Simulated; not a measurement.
## Run report: ZrO$_{2}$, field-gradient calculation (part 1 of 2)

System: ZrO$_{2}$ (P2₁/c, 12 atoms in the cell).
Method: DFT, PBE, plane-wave PAW, default files, scalar-relativistic, frozen cores, no spin polarisation.

The structure derives from an entry of the Crystallography Open Database. Figures and captions count atoms from 1; the log counts them from 0 in places.

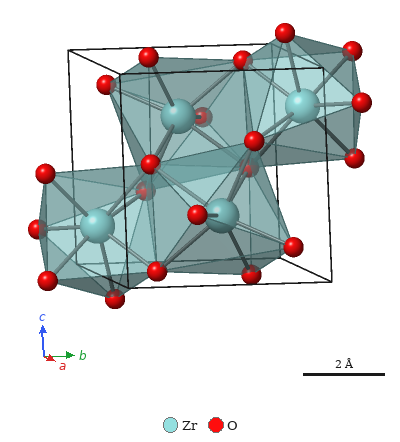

**Figure 1.** The structure as given in the input (polyhedral view of the cell of the calculation, seen slightly off an axis; polyhedra are completed across the faces of the cell).

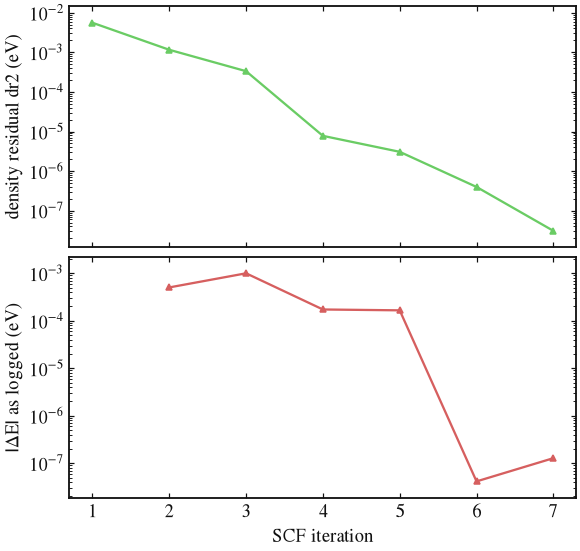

**Figure 2.** Convergence of the self-consistent field: density residual dr2 and size of the energy change against the SCF iteration. The residual falls at every step.

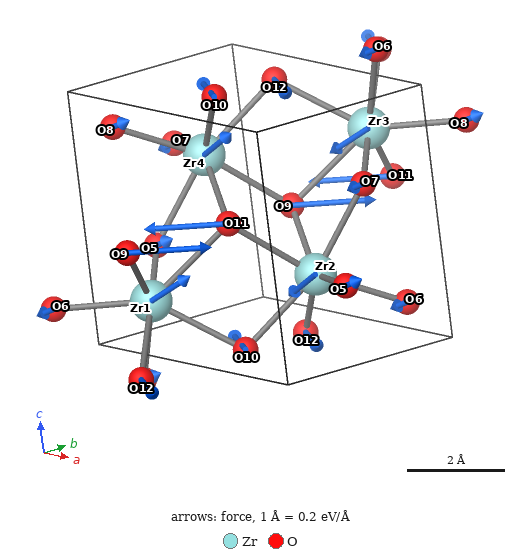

**Figure 3.** Forces on the atoms as blue arrows (ball-and-stick view of the cell of the calculation, seen at an oblique angle; bonded neighbours outside the cell are drawn too; atoms are numbered from 1 in the order of the input). The largest act on O9, O10, O11, O12 (0.35 eV/Å); all 4 Zr atoms (0.23 eV/Å). The geometry is not a stationary point of this energy.

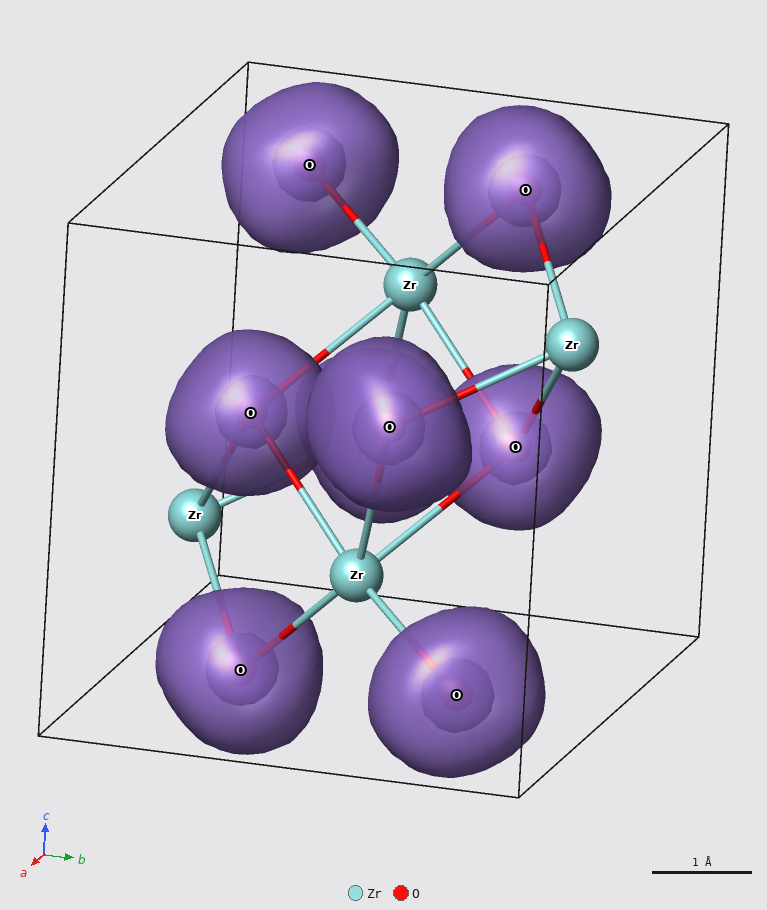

**Figure 4.** Isosurface of the ELF at 0.7 (purple), seen at an oblique angle. Only the valence region is drawn (cores and ρ < 0.01 e/Å³ removed). Sticks mark near contacts. The outline is the cell set on symmetry axes. Profiles from the grid: Zr–O (2.05 Å): the ELF peaks at about 0.80 in the valence shell of O, 0.6 Å from its nucleus, and drops to about 0.25 between the two atoms. Zr–O (2.15 Å): the ELF peaks at about 0.85 in the valence shell of O, 0.6 Å from its nucleus, and drops to about 0.20 between the two atoms. The fields are those of the smooth PAW valence density.

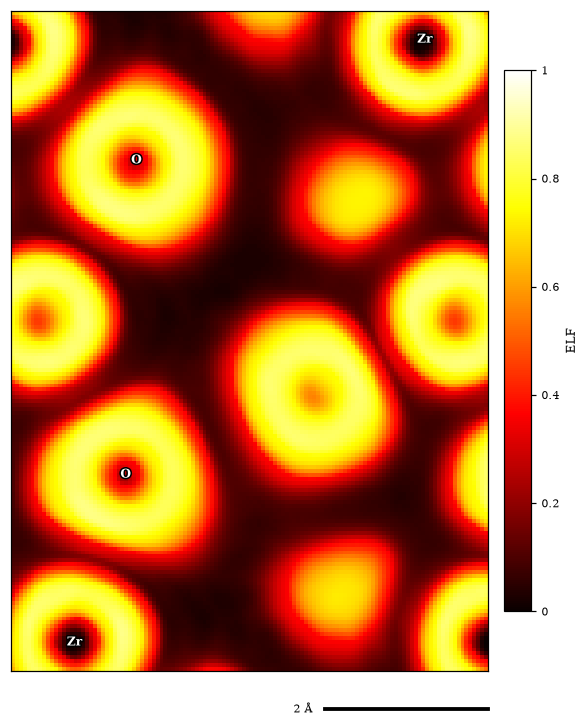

**Figure 5.** ELF on the (011̄) plane of the conventional cell. The plane passes through Zr and O nuclei. Zr–O (2.15 Å): the ELF peaks at about 0.85 in the valence shell of O, 0.6 Å from its nucleus, and drops to about 0.20 between the two atoms. The strong features right at Zr lie inside the PAW spheres (semicore, d or f shells) and say nothing about bonding.

The input and output of the run follow.

### Input file
```yaml
crystal:
  lattice:
    - [5.145, 0.0, 0.0]
    - [0.0, 5.2075, 0.0]
    - [-0.8518258131, 0.0, 5.2419392665]
  atoms:
    - { symbol: Zr, position: [0.2758, 0.0411, 0.2082] }
    - { symbol: Zr, position: [0.7242, 0.5411, 0.2918] }
    - { symbol: Zr, position: [0.7242, 0.9589, 0.7918] }
    - { symbol: Zr, position: [0.2758, 0.4589, 0.7082] }
    - { symbol: O, position: [0.0703, 0.3359, 0.3406] }
    - { symbol: O, position: [0.9297, 0.8359, 0.1594] }
    - { symbol: O, position: [0.9297, 0.6641, 0.6594] }
    - { symbol: O, position: [0.0703, 0.1641, 0.8406] }
    - { symbol: O, position: [0.4423, 0.7549, 0.4789] }
    - { symbol: O, position: [0.5577, 0.2549, 0.0211] }
    - { symbol: O, position: [0.5577, 0.2451, 0.5211] }
    - { symbol: O, position: [0.4423, 0.7451, 0.9789] }
kpoints:
  mp_grid: { grid: [4, 4, 4] }
scf:
  occupations: { method: fermi_dirac, width: 0.02 }
hamiltonian:
  xc: pbe
  pseudopotentials: { kind: paw, frozen_core: stored }
output:
  forces: true
  stress: true
  populations: true
  efg: { quadrupole_moments_barn: { Zr: -0.176, O: -0.02558 } }
  write_density: true
  write_potential: true
  elf: true
  volumetric_format: npy
```

Launch command:
```bash
dft run input.yaml --threads 1 --pin off --max-ram 3072MiB --backend cpu --events-out ev --progress --plain --runs-dir out
```

### Log
```
Zr: output.efg is read without spin–orbit coupling, which moves field gradients at and beside such atoms by some per cent and up to a factor of two; PAW files take it under magnetization.noncollinear and magnetization.spin_orbit
Engine: dft, x86_64-unknown-linux-gnu
Pseudopotentials: kind: paw
Pseudopotential: Zr, paw, valence charge 12, recommended cutoff 420 eV (normal), Zr.paw
Pseudopotential: O, paw, valence charge 6, recommended cutoff 420 eV (normal), O.paw
Functional definition: PBE
  parameter kappa = 0.804
  parameter beta = 0.06672455060314922
  exchange = pbe_x(kappa = kappa, mu = beta*pi^2/3)
  correlation = pbe_c(beta = beta)
Crystal: 12 atoms, lattice volume = 140.445 Å³
Basis set: ecut = 420 eV, 2747 PW (Γ), exchange–correlation on 72×72×72 points (8 copies of the dense FFT grid, shifted against one another)
Bands: 60, of which v1, the nominal top of the filled ones, is band 48 counted from 1 (47 counted from 0)
Symmetry: 4 space group operations
Space group: P21/c (ITA 14), of the structure as read, at distance tolerance 5.2e-5 Å
k-points: 30 of 64
Non-local potential: Zr, projectors of the file, l = 0: 3, l = 1: 2, l = 2: 2, l = 3: 2
Non-local potential: O, projectors of the file, l = 0: 2, l = 1: 2, l = 2: 1
PAW form: soft (Blöchl's): semilocal exchange-correlation on the pseudo side does not see the compensation charge
PAW one-centre angular grid: Zr, 590 points (default); XC on 64 Gauss nodes
PAW one-centre angular grid: O, 110 points (default); XC on 64 Gauss nodes
Initial density: superposition of atomic densities (neutral atoms: chi_scale 0, normalization atom), corrected by the library's trained network
Initial wavefunctions: pseudopotential atomic-orbital guess
Functional: x = pbe(κ = 0.804, μ = 0.2195149727645171), c = pbe(β = 0.06672455060314922)
SCF iter   1: F=—  HF=-21296.048597 eV  |F-HF|=—  |Δ(HF+E_count)|=         —  Δρ=3.54e-3  dr2=5.59e-3  ethr=1.77e-3  ⟨swp⟩=5.1  Hψ=6717  notcnv=0  defer=10
preconditioner: auto → Resta (q_TF=auto, 2.561 Å⁻¹)  ε∞=4.1  [insulator: Δε(μ)=3.661 eV  Ē_g=16.699 eV  σ=0.020 eV  W_gap=1.00  n_scr=34 (ndim 8)  ℏωp=29.4 eV  f_vac=0.026  D(μ)=0.00/eV (n_scr^D=0)  ε∞_Penn≈4.1]
SCF iter   2: F=—  HF=-21296.049101 eV  |F-HF|=—  |Δ(HF+E_count)|=   5.04e-4  Δρ=1.83e-3  dr2=1.16e-3  ethr=5.82e-6  ⟨swp⟩=2.0  Hψ=3691  notcnv=0  defer=176
SCF iter   3: F=—  HF=-21296.050101 eV  |F-HF|=—  |Δ(HF+E_count)|=   1.00e-3  Δρ=7.07e-4  dr2=3.34e-4  ethr=1.21e-6  ⟨swp⟩=2.0  Hψ=2560  notcnv=0  defer=176
SCF iter   4: F=—  HF=-21296.050274 eV  |F-HF|=—  |Δ(HF+E_count)|=   1.73e-4  Δρ=9.89e-5  dr2=7.77e-6  ethr=3.48e-7  ⟨swp⟩=2.0  Hψ=2571  notcnv=0  defer=176
SCF iter   5: F=—  HF=-21296.050109 eV  |F-HF|=—  |Δ(HF+E_count)|=   1.66e-4  Δρ=5.24e-5  dr2=3.07e-6  ethr=8.09e-9  ⟨swp⟩=2.0  Hψ=2925  notcnv=0  defer=176
SCF iter   6: F=—  HF=-21296.050108 eV  |F-HF|=—  |Δ(HF+E_count)|=   4.15e-8  Δρ=1.74e-5  dr2=3.98e-7  ethr=3.20e-9  ⟨swp⟩=2.0  Hψ=2464  notcnv=0  defer=176
SCF iter   7: F=-21296.050109 eV  HF=-21296.050109 eV  |F-HF|=3.37e-8  |Δ(HF+E_count)|=   1.28e-7  Δρ=4.79e-6  dr2=3.10e-8  ethr=1.04e-10  ⟨swp⟩=14.4  Hψ=12041  notcnv=0
SCF 1 converged in 7 iterations: F = -21296.050109 eV  dr2 = 3.10e-8
  greatest PAW one-centre occupation: 0.995 electrons in one spin orbital (limit 2), on the Zr atom at site 3 (counted from 0), in its partial waves of l = 0
SCF converged after 7 iterations
Free energy (F): -21296.050109 eV
Harris-Foulkes:  -21296.050109 eV  (|F-HF|=3.37e-8)
Internal energy: -21296.050109 eV  (E = F + TS)
E sigma→0 (E₀):  -21296.050109 eV
Fermi energy:    12.363009 eV
--- Per-component energies (eV) ---
  E_band       = -359.619134
  E_kinetic    = 2751.433101
  E_local      = -5051.678445  (includes V_loc(G=0)·N_el)
  E_nonlocal   = 685.690251
  E_hartree    = 1692.984751
  E_xc         = -1247.398817
  E_vxc        = -1530.583985  (∫ρ·V_xc dr)
  E_paw        = -13075.940882  (= ΣΔE_a)
  E_vpaw       = -600.475260  (= ΣTr[D̂ρ^β])
  E_aug_tail   = 0.020000  (compensation charges beyond the density's cutoff)
  E_ewald      = -7051.160068
  E_smearing   = -0.000000  (= −TS)
  E_closure    = 0.000000  (closes the sum)
  Σ components = -21296.050109   (vs F -21296.050109, Δ=0.00e0)
--- Forces (eV/Å), atoms counted from 1 ---
  atom   1  Zr     0.18029763     0.03934327     0.13106324
  atom   2  Zr    -0.18029763     0.03934327    -0.13106324
  atom   3  Zr    -0.18029763    -0.03934327    -0.13106324
  atom   4  Zr     0.18029763    -0.03934327     0.13106324
  atom   5  O      0.09166411    -0.00232572     0.04487092
  atom   6  O     -0.09166411    -0.00232572    -0.04487092
  atom   7  O     -0.09166411     0.00232572    -0.04487092
  atom   8  O      0.09166411     0.00232572     0.04487092
  atom   9  O      0.26530835     0.22886758     0.02462421
  atom  10  O     -0.26530835     0.22886758    -0.02462421
  atom  11  O     -0.26530835    -0.22886758    -0.02462421
  atom  12  O      0.26530835    -0.22886758     0.02462421
  max |Σ_I F_I| component: 2.78e-17 eV/Å
--- Stress (GPa, compression-positive) ---
        4.257727       0.000000      -0.686003
        0.000000       5.332374       0.000000
       -0.686004       0.000000       4.705163
  P = ⅓ Tr σ = 4.7651 GPa (47.651 kbar)
```

Timing: the run behind this (12 atoms in its input) needed 14 s (wall time) on one thread of Intel Xeon Platinum 8488C (Sapphire Rapids), with a peak memory of 0.56 GiB. The host was shared, and the program was a development build.
